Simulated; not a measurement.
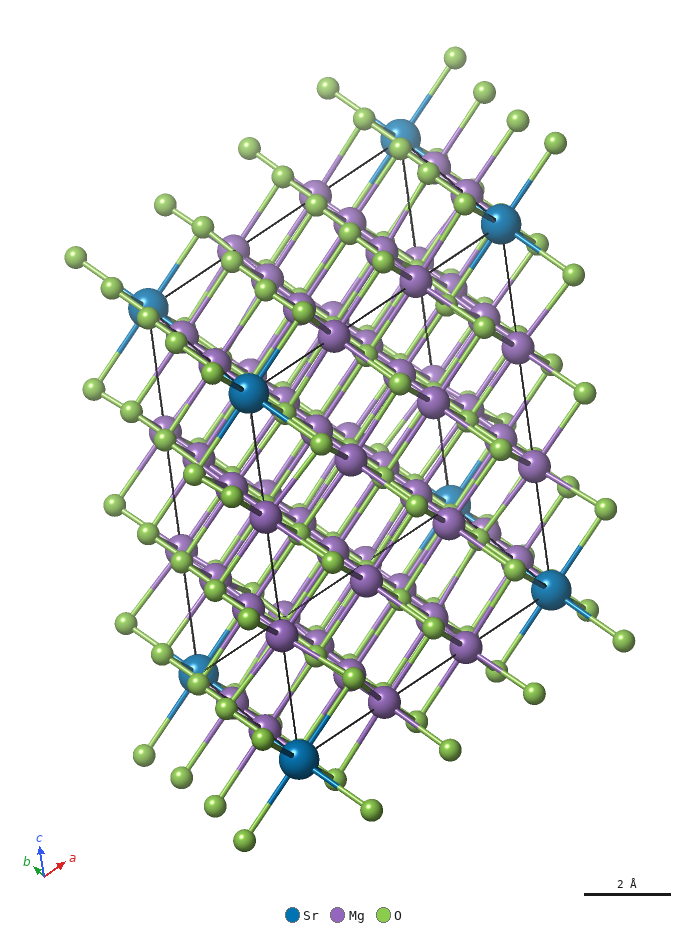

Structure drawing (ball-and-stick), viewed slightly off an axis. The simulation cell is drawn as a box. Some neighbours outside the box are added.

The composition is SrMg$_{26}$O$_{27}$.

**What is Mg bonded to?**

Each Mg has six O in a distorted octahedral arrangement at about 2.0 to 2.1 Å.

**What is Sr bonded to?**

Each Sr has six O in an octahedral arrangement at about 2.3 Å.

**Describe the bonded network.**

The bonds build a three-dimensional framework.

Its origin is a structure as deposited in the Crystallography Open Database, repeated into a supercell with a point defect put in. The atoms were relaxed in a fixed cell with the program, DFT, PBE, plane-wave PAW, scalar-relativistic.

At this level of theory the cell isn't at rest (compressed, at 10 GPa), so its distances can differ from those at equilibrium, the more so the softer the solid.

Run time: the run behind this (54 atoms in its input) took 3 min on one thread of Arm Neoverse V2, with a peak memory of 1.3 GiB. The host was shared with other jobs. The program was a development build.
